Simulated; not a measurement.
**A Fermi-surface study of LaNiC₂ in space group Amm2**

```
CELL_PARAMETERS angstrom
3.99680 0.00000 0.00000
0.00000 2.26940 3.05973
0.00000 -2.26940 3.05973
ATOMIC_POSITIONS crystal
La 0.00000 0.00054 0.00054
Ni 0.50000 0.61158 0.61158
C 0.50000 0.45108 0.15180
C 0.50000 0.15180 0.45108
```

These are results of an electronic-structure code, DFT LDA, scalar-relativistic, plane waves, PAW; levels and slopes on a dense k mesh at the converged density, not measurements. No spin polarisation. The levels come from a k mesh of 18×20×20 points. The geometry was not relaxed (residual pressure −8 GPa). The cell comes from a database of computed structures, not from a measurement.

Part 1: The sheets

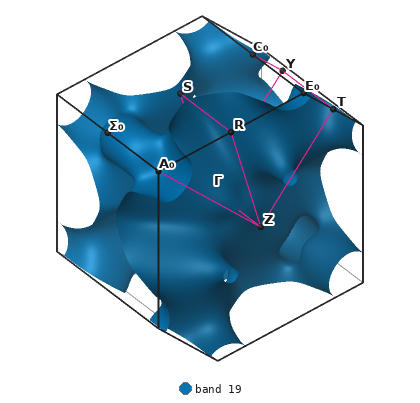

The figure shows the computed Fermi surface of this crystal. One band crosses. The brighter face of a sheet looks towards empty states.

Q: What does each sheet look like, and where are the electron and hole pockets?

A: One band crosses the Fermi level; this is a three-dimensional metal. Band 20 ends within 15 meV of the level without crossing it.

Band 19: a sheet that is open in all directions, neither an electron nor a hole pocket (the band is filled at T, Z and R and empty at Γ, Y and S).
The shape of the surface of band 19 changes its kind within 0.04 eV of this level, so small parts may appear, vanish, join or separate.

Part 2: Weight on the atoms

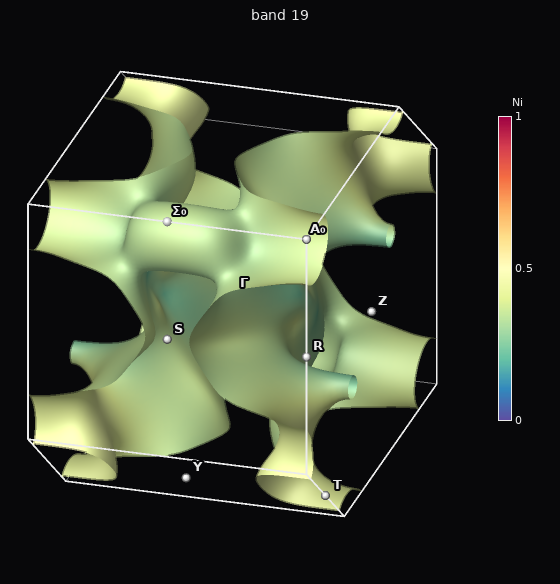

Fermi surface of this crystal, coloured by the weight of the states on Ni (Voronoi cells).

Q: How much Ni character do the sheets have, and what else?

A: Band 19: Ni (35 %), La (33 %) and C (31 %).

Part 3: Cuts and bands

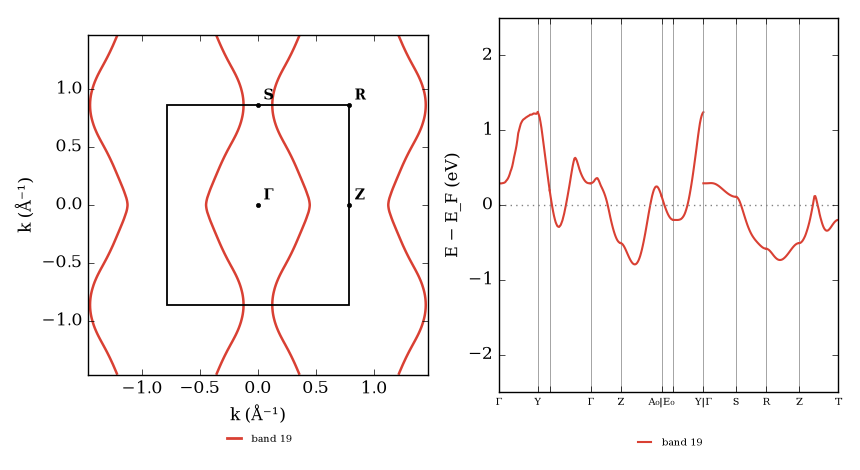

This crystal: cut through the Fermi surface in the plane through Γ, Z and S, and the bands that cross the Fermi level.

Q: For each band, read its level at the labelled points (eV from the Fermi level).

A:
```tsv
band	Γ	Y	T	Z	S	R
band 19	+0.29	+1.24	−0.20	−0.51	+0.11	−0.59
```

Negative values are filled states.

Spin-orbit coupling is left out; with La it can split, shift or remove sheets. A magnetic state wasn't tried and may lie lower. A band edge lies within 0.03 eV of the Fermi level, so pockets and density of states there aren't settled. Necks and pockets thinner than about two mesh steps aren't resolved, so separate pockets may in truth be joined.

Time for the whole run: 2.8 min on 1 thread of Arm Neoverse V2, with other jobs on the host, peak memory 0.93 GiB.
